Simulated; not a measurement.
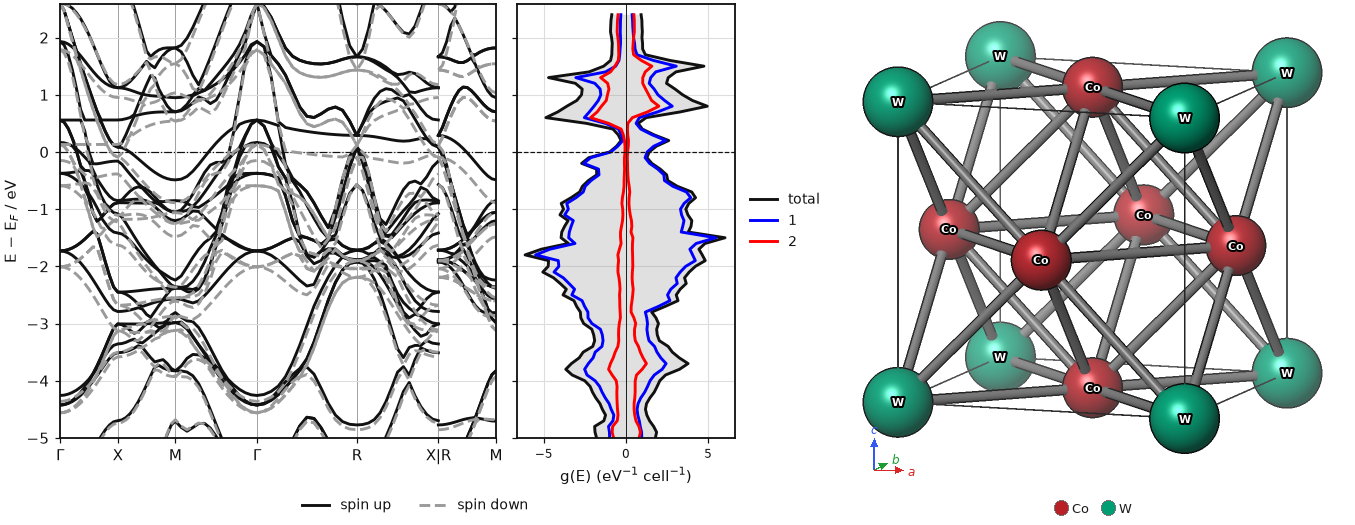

Band structure and density of states, beside the structure. Energies are counted from the Fermi level. The partial curves are projected on Löwdin-orthogonalised atomic shells. Spin-down states are drawn negative.

Calculation on Co$_{3}$W, space group Pm-3m (No. 221), 4 atoms in the cell.

DFT PBEsol, scalar-relativistic, plane waves, PAW, spin-polarised, 12×12×12 k mesh, 420 eV cutoff.

**Assign each number in the legend. The candidates: Co, W.**

1 is Co; 2 is W.

**Metal, semiconductor or insulator?**

A metal: bands cross the Fermi level along this path.

The cell is at −10 GPa in this functional. Spin-orbit coupling is left out, which matters for W.

Timing: the PBEsol single point behind this (4 atoms in its input) needed 85 s of wall time on one thread of AMD EPYC 7R43 (Zen 3), with a peak memory of 0.67 GiB. The host was shared with other jobs. The program was a development build.
